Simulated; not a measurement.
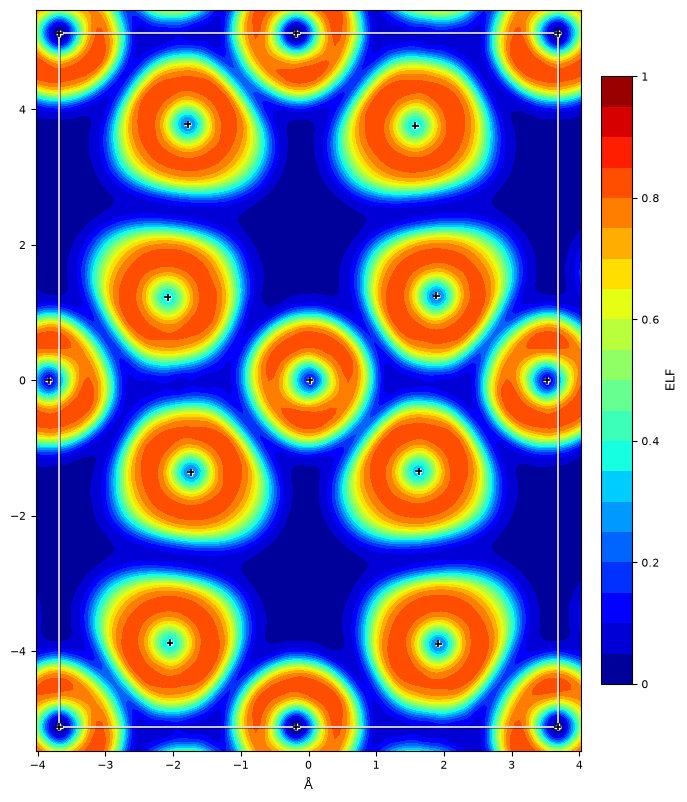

The ELF on a plane through atoms (crosses mark nuclei in the plane).

These are results of an electronic-structure code, DFT PBE, scalar-relativistic, plane waves, PAW, not measurements.

Candidates:
A. TiSi2, a = 3.55 Å, b = 13.56 Å, c = 3.58 Å, α = 90.00°, β = 90.00°, γ = 90.00°. Space group Cmcm; a cell that goes back to a database of computed crystals (as listed there, or changed since), not necessarily the ambient phase; computed without spin polarisation.
B. Zr9O16 (cell with a defect), a = 7.24 Å, b = 7.24 Å, c = 7.36 Å, α = 119.48°, β = 119.48°, γ = 90.00°. 

**Which candidate gave the map?**

Candidate B: Zr9O16 on the (110) plane of the calculation cell, which holds Zr and O. Zr–O (2.06 Å): the ELF peaks at about 0.85 in the valence shell of O, 0.6 Å from its nucleus, and drops to about 0.25 between the two atoms; no localised pair shows between them. Zr–O (2.15 Å): the ELF peaks at about 0.85 in the valence shell of O, 0.6 Å from its nucleus, and drops to about 0.20 between the two atoms: no shared electron pair shows on this line.

Wall times: PBE relaxation (25 atoms), 42 s on 4 threads of virtual AMD Turin (Zen 5); PBE cell relaxation (6 atoms), 2.4 min on one thread of Arm Neoverse V1. The times give a sense of scale, and aren't a controlled comparison. The hosts were shared with other jobs. The program was a development build.
